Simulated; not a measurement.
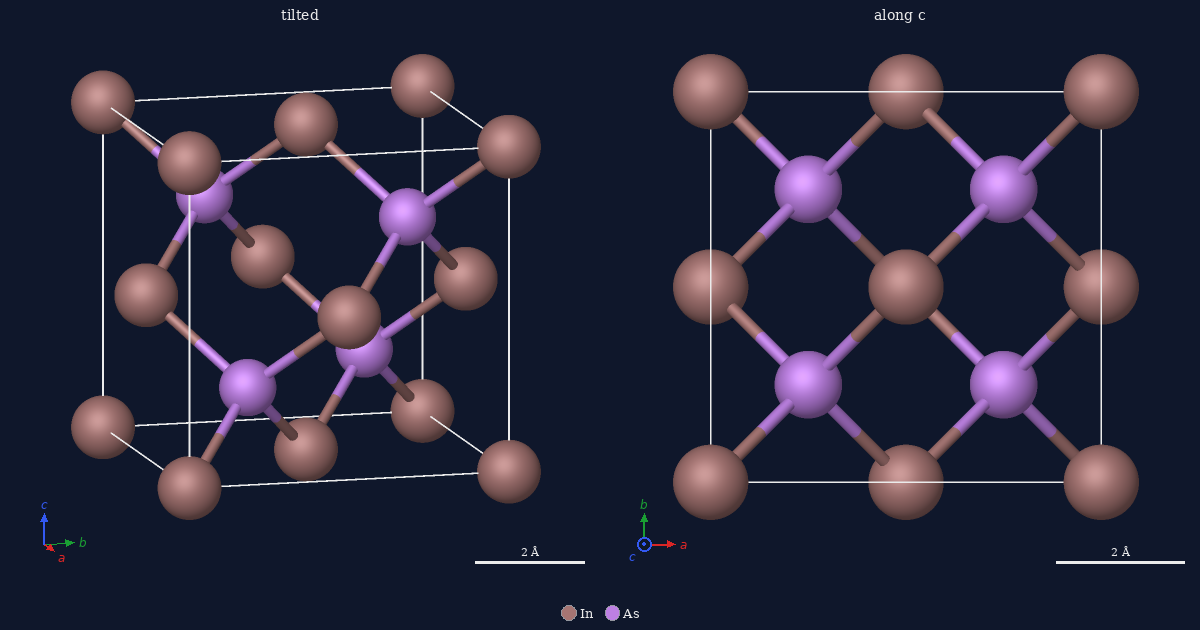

We look at a ball-and-stick model of the crystal slightly off an axis and along the c axis. Thin lines show the conventional unit cell, with boundary atoms drawn in all their periodic places. Cell: a = 6.11 Å, b = 6.11 Å, c = 6.11 Å, α = 90.00°, β = 90.00°, γ = 90.00°.

The initial geometry was a structure as deposited in the Crystallography Open Database. Earlier steps of the study, as a rule a relaxation of our own, may have changed the cell and positions, so they can lie some per cent off the listed ones. The program was used for an electronic-structure calculation on it.

### Give a description of the structure.

Its composition is InAs. The structure has F-43m (No. 216) symmetry and a face-centred cubic lattice. In terms of structure types, this is zinc blende (sphalerite type). With Z = 4, the cell contains 4 In, 4 As. Each In atom has four As in a tetrahedral arrangement at about 2.6 Å around it. Each As atom has four In in a tetrahedral arrangement at about 2.6 Å around it. The bonds build a three-dimensional framework.

The numbers come from an electronic-structure code, DFT r2SCAN, scalar-relativistic, plane waves, PAW, using plane waves up to 500 eV, k-points about 0.18 Å⁻¹ apart, Gaussian smearing of 0.01 eV, no spin polarisation.

### Predict the gap.

A semiconductor at this level, with a gap of 0.08 eV, direct.

### What does a Bader analysis give?

In +0.84 e; As -0.84 e.

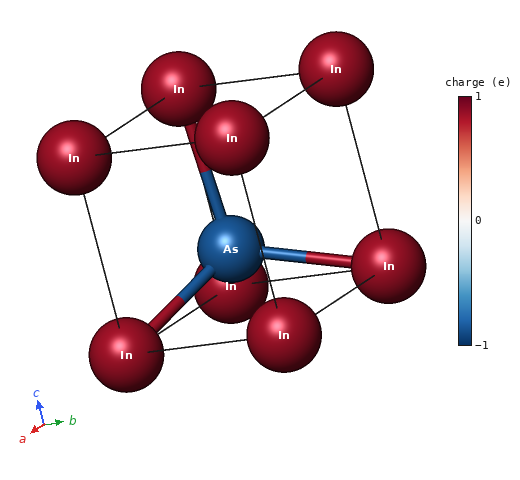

The atoms coloured by those charges. The run's cell of 2 atoms is drawn, so axes and origin can differ from the first picture.

### Do the forces and the stress vanish for this geometry?

Yes. All forces vanish to within 0.01 eV/Å. The pressure is 0.0 GPa, close to zero.

A run of the r2SCAN single point behind this (2 atoms in its input) took 66 s of wall time on one thread of Intel Xeon at 2.7 GHz, with a peak memory of 0.53 GiB. The command was `dft run input.yaml --threads 1 --pin off --max-ram 2560MiB --backend cpu --events-out ev --progress --plain --runs-dir out`. The host was shared, so the time is rough. The program was a development build.
